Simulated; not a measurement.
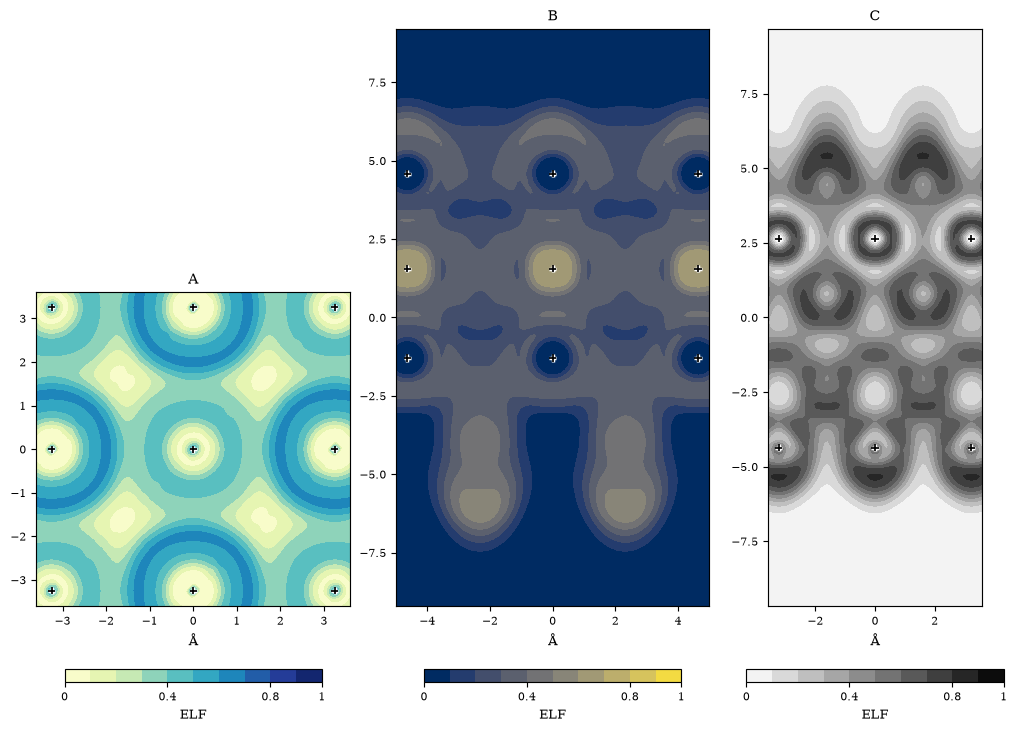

The ELF of 3 systems, each on a plane through atoms (crosses mark nuclei in the plane).

Computed with an electronic-structure code, DFT PBE, scalar-relativistic, plane waves, PAW.

System 1: Si$_{2}$W (slab), the (010) plane of the calculation cell, a cut from vacuum to vacuum. 

```cif
data_structure
_symmetry_space_group_name_H-M 'P 1'
_symmetry_Int_Tables_number 1
_cell_length_a 3.2290
_cell_length_b 4.5481
_cell_length_c 25.9492
_cell_angle_alpha 90.000
_cell_angle_beta 90.000
_cell_angle_gamma 110.793
_cell_volume 356.26
loop_
_atom_site_label
_atom_site_type_symbol
_atom_site_fract_x
_atom_site_fract_y
_atom_site_fract_z
_atom_site_occupancy
Si1 Si 0.68808 0.37732 0.28348 1
Si2 Si 0.43647 0.87337 0.32583 1
W1 W 0.15470 0.30961 0.36978 1
Si3 Si 0.86835 0.73629 0.40321 1
Si4 Si 0.57862 0.15736 0.44292 1
W2 W 0.29311 0.58612 0.48295 1
Si5 Si 0.00512 0.01006 0.51976 1
Si6 Si 0.71907 0.43806 0.55836 1
W3 W 0.43112 0.86214 0.59610 1
Si7 Si 0.14715 0.29397 0.63572 1
Si8 Si 0.85409 0.70800 0.67590 1
W4 W 0.57288 0.14524 0.70512 1
```

System 2: BiTe, the (100) plane of the conventional cell. Space group Fm-3m; a generated structure, not necessarily the stable one; built by placing these elements on a known structure type; computed without spin polarisation.

System 3: Sn$_{2}$Pt (slab), the (100) plane of the calculation cell, a cut from vacuum to vacuum. 

Q: Match each panel to its system.

A: Panel A is system 2, BiTe: the plane holds Bi and Te. Bi–Te (3.25 Å): the ELF peaks at about 0.65 in the valence shell of Te, 1.3 Å from its nucleus, and drops to about 0.35 between the two atoms. Panel B is system 3, Sn$_{2}$Pt: the plane holds Sn and Pt. Panel C is system 1, Si$_{2}$W: the plane holds Si and W.

Wall times: PBE cell relaxation (2 atoms), 5.8 s on 4 threads; PBE relaxation (2 runs, 9 to 12 atoms), 1.8 to 4.5 min each on 2 to 4 threads. They ran on Arm Neoverse V2 or Intel Xeon 6975P-C (Granite Rapids). Launch command of the longest: `dft run input.yaml --threads 2 --pin off --max-ram 5632MiB --backend cpu --events-out ev --progress --plain --runs-dir out`. The times give a sense of scale, and aren't a controlled comparison. The hosts were shared, so the times are rough. The program was a development build.
